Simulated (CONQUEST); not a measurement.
## A series of single points on TiO₂

System: TiO₂ (12 atoms in the cell).
Method: Kohn-Sham DFT of a periodic cell, PBEsol, PseudoDojo NC PBEsol, no spin polarisation (CONQUEST 1.3).

The 7 runs differ only in the geometry, by an even scaling of the cell at fixed fractional positions. The structure derives from an entry of the Crystallography Open Database.

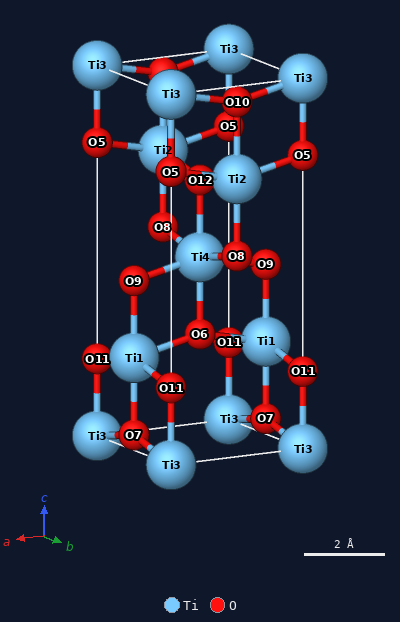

Figure 1. The structure of run 4 (ball-and-stick view of the cell of the calculation, seen at an oblique angle; atoms are numbered from 1 in the order of the input).

### Input of run 4
```
IO.Title TiO2
IO.Coordinates coords.dat
IO.FractionalAtomicCoords T
IO.Iprint 2
IO.Iprint_init 1
General.NumberOfSpecies 2
General.PseudopotentialType hamann
AtomMove.TypeOfRun static
AtomMove.FullStress T
Grid.PointsAlongX 40
Grid.PointsAlongY 40
Grid.PointsAlongZ 100
DM.SolutionMethod diagon
Diag.MPMesh T
Diag.GammaCentred T
Diag.MPMeshX 5
Diag.MPMeshY 5
Diag.MPMeshZ 2
Diag.kT 0.00183747
minE.SCTolerance 1e-6
SC.MaxIters 100
IO.AtomChargeOutput T
%block ChemicalSpeciesLabel
1 47.880 Ti
2 16.000 O
%endblock
```

Command:
```bash
OMP_NUM_THREADS=1 Conquest
```

Lattice vectors (Å) and fractional positions of run 4:
```
   3.784200    0.000000    0.000000
   0.000000    3.784200    0.000000
   0.000000    0.000000    9.514600
Ti  0.000000  0.500000  0.250000
Ti  0.500000  0.000000  0.750000
Ti  0.000000  0.000000  0.000000
Ti  0.500000  0.500000  0.500000
O   0.000000  0.000000  0.791900
O   0.500000  0.500000  0.291900
O   0.000000  0.500000  0.041900
O   0.500000  0.000000  0.541900
O   0.000000  0.500000  0.458100
O   0.500000  0.000000  0.958100
O   0.000000  0.000000  0.208100
O   0.500000  0.500000  0.708100
```

Run 2 has the same physical settings and fractional positions; its lattice vectors (Å) are:
```
   3.733056    0.000000    0.000000
   0.000000    3.733056    0.000000
   0.000000    0.000000    9.386009
```

### Results, with one run withheld

```csv
run,volume per atom (Å³),"free energy per atom, from the lowest run given (meV)",pressure (GPa),gap on the mesh (eV)
1,10.673,37.62,17.27,2.07
2,10.900,?,?,?
3,11.127,5.13,6.01,1.99
4,11.354,0.00,1.13,1.95
5,11.581,1.22,−2.55,1.91
6,11.808,7.81,−6.69,1.87
7,12.035,19.80,−10.20,1.83
```

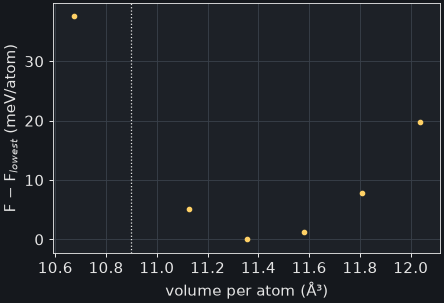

Figure 2. Free energy per atom of the runs given; the dotted line marks run 2.

Fit the runs given and predict run 2.

A cubic polynomial in V^(−2/3) (the Birch–Murnaghan form), fitted to the 6 runs given, misses them by at most 0.11 meV per atom. With x = V^(−2/3) − 0.19725 Å⁻², it reads F = −0.29844 + 87.808 x + 4.475e+05 x² + 7.5514e+05 x³ (meV per atom). At run 2 it gives 17.43 meV per atom, and the run itself gives 17.34. The slope of the fit gives a pressure −dF/dV of 11.34 GPa there, and the run prints 11.39 GPa. The fit has its minimum at 11.423 Å³ per atom, where V d²F/dV² gives 217 GPa. Cell shape and fractional positions are held, so this is the stiffness under even scaling; the relaxed bulk modulus wasn't computed. The gap on the mesh goes, without turning, from 2.07 eV in run 1 to 1.83 eV in run 7; run 2 has 2.03 eV. These are gaps of this functional on this mesh, which can miss the band edges; they aren't the measured gap.

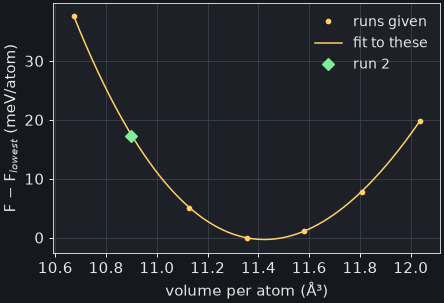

Figure 3. The fit and the withheld run.

### Some lines of the output (run 2)
```
[...]
      Using Fermi-Dirac smearing
          DFT Total Energy                 :      -368.374486258796765 Ha
          Free Energy (E-TS)               :      -370.252152522677420 Ha
          DFT Total Energy                 :      -365.400594360101763 Ha
          DFT Total Energy                 :      -369.516345270186036 Ha
          DFT Total Energy                 :      -369.661526831694005 Ha
          DFT Total Energy                 :      -369.683538387879594 Ha
          DFT Total Energy                 :      -369.688733246292884 Ha
          DFT Total Energy                 :      -369.688862036374815 Ha
          DFT Total Energy                 :      -369.688869752478411 Ha
          DFT Total Energy                 :      -369.688869762667707 Ha
      |* DFT total energy        =      -369.688869762667707 Ha
    force: Average pressure:     11.38885326 GPa
```

Notes: With a small basis of atomic orbitals these values can differ much from converged plane-wave results.

Cost: 7 timed runs behind this (PBEsol equation of state) needed 3.8 to 4.1 min of wall time each (median 4 min), on one thread of Intel Xeon Platinum 8259CL (Skylake/Cascade Lake). The hosts were shared with other jobs, which can slow a run.
